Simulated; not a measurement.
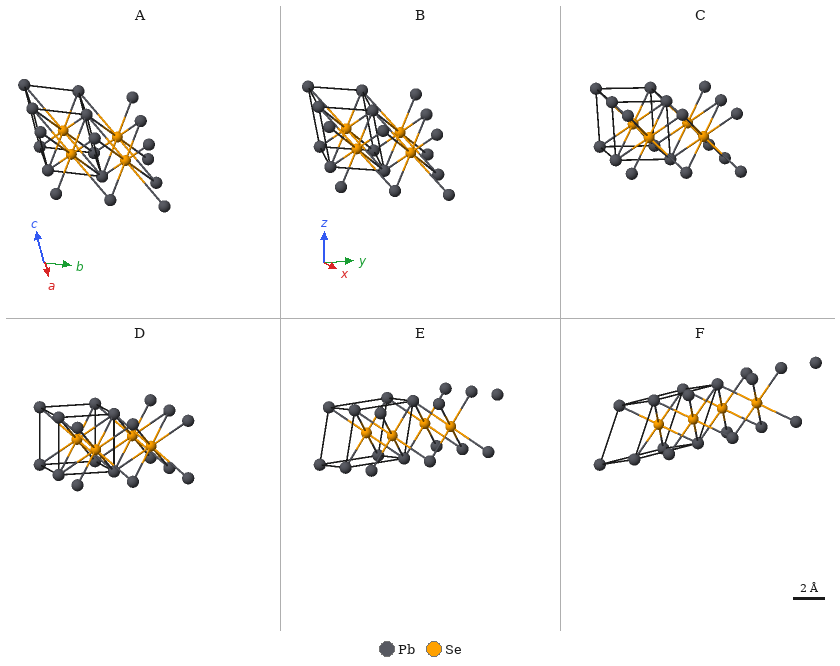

A scan of a crystal of PbSe (Pm-3m) along one coordinate. x, y and z are the Cartesian axes of the input. A ball-and-stick model of the cell of the calculation, repeated 2 × 2 × 1 with one cell outlined, seen slightly off an axis.

Computed with an electronic-structure code, DFT PBE+D3(BJ), scalar-relativistic, plane waves, PAW. Set-up: plane-wave cutoff 420 eV; k-point mesh 14 × 14 × 14; occupations gaussian; smearing width 0.15 eV; no spin polarisation. Energies (free energies at the smearing named) are counted from the cell as listed in its source, which wasn't relaxed.

### What is being scanned?

The ratio of the cell's length along [111] to its lengths across, counted as 1 for the reference, is changed at fixed volume (a trigonal path), with the atoms kept at their fractional coordinates. In the frames the relative ratio is 0.50 (A), 0.60 (B), 0.85 (C), 1.00 (D), 1.41 (E), 2.00 (F). Their energies are 3860 meV/atom, 1352 meV/atom, 53 meV/atom, 0 meV/atom, −69 meV/atom, −186 meV/atom.

Time and hardware: 7 of the runs behind this (PBE+D3(BJ) single point; inputs of 2 atoms) took 8.9 to 29 s of wall time each (median 27 s), on one thread (processor not recorded). The program was a development build.
